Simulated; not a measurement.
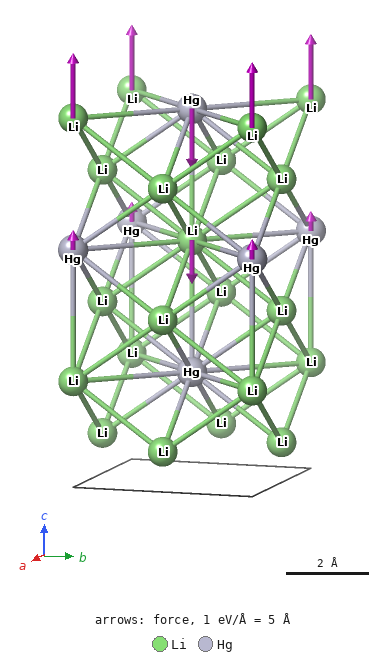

Starting geometry of a slab of composition Li$_{3}$Hg (cut from the Fm-3m phase) with the computed forces as purple arrows. Style: ball-and-stick. Shown: the cell of the calculation, outlined in the plane, without the vacuum, slightly off an axis.

Case: clean slab, lower half held. The slab is the (1 0 0) face of Li3Hg. 6 atoms are held fixed.

Level of theory: DFT PBE, scalar-relativistic, plane waves, PAW.

Input
```yaml
crystal:
  lattice:
    - [4.6264816419, 0.0, 0.0]
    - [0.0, 4.6264816419, 0.0]
    - [0.0, 0.0, 25.178541355]
  atoms:
    - { symbol: Li, position: [0.5, 0.0, 0.3375890557] }
    - { symbol: Li, position: [0.0, 0.5, 0.3375890557] }
    - { symbol: Li, position: [0.0, 0.0, 0.4025534334] }
    - { symbol: Hg, position: [0.5, 0.5, 0.4025534334] }
    - { symbol: Li, position: [0.0, 0.5, 0.4675178111] }
    - { symbol: Li, position: [0.5, 0.0, 0.4675178111] }
    - { symbol: Li, position: [0.5, 0.5, 0.5324821889] }
    - { symbol: Hg, position: [0.0, 0.0, 0.5324821889] }
    - { symbol: Li, position: [0.5, 0.0, 0.5974465666] }
    - { symbol: Li, position: [0.0, 0.5, 0.5974465666] }
    - { symbol: Li, position: [0.0, 0.0, 0.6624109443] }
    - { symbol: Hg, position: [0.5, 0.5, 0.6624109443] }
basis:
  ecutwfc: 420
kpoints:
  mp_grid: { grid: [6, 6, 1] }
hamiltonian:
  xc: pbe
scf:
  occupations: { method: gaussian, width: 0.1 }
output:
  forces: true
  eigenvalues: true
relax:
  adjacent_minimum: "off"
  f_tol: 0.03
  max_steps: 70
  constraints: [{ sites: [0, 1, 2, 3, 4, 5] }]
efield:
  axis: 3
  dipole_correction: true
  ramp_width: 0.04
```

Launched with:
```bash
dft run input.yaml --threads 1 --pin off --max-ram 2560MiB --backend cpu --events-out ev --progress --plain --runs-dir out
```

> Is this structure relaxed? If not, where do the atoms go?

It isn't relaxed: the largest force vector, on Li11, is 0.33 eV/Å. The atoms end up moving mostly along the starting forces (cosine between the two patterns 0.96). The energy falls by 82.1 meV per cell of the calculation in 3 geometry steps. Largest force component left free by the constraints: 0.33 eV/Å at the start, 0.006 eV/Å at the end. Li11 moves most: 0.27 Å along the normal (+c). Largest moves by element: Li 0.27 Å, Hg 0.15 Å. The cell stays as it was. Some distances before and after: Li10–Li11 2.833 → 3.003 Å, Hg4–Li7 3.271 → 3.143 Å, Li10–Hg12 2.833 → 2.752 Å, Li5–Li7 2.833 → 2.761 Å. Among the angles between lasting bonds that change: Li9–Li11–Li9 109.5° → 100.8°, Li9–Hg12–Li9 109.5° → 114.4°, Li9–Li11–Li10 70.5° → 66.0°.

A run of the PBE relaxation behind this (12 atoms in its input) took 3.5 min of wall time on one thread of Arm Neoverse N1, with a peak memory of 0.67 GiB. The host was shared, and the program was a development build.
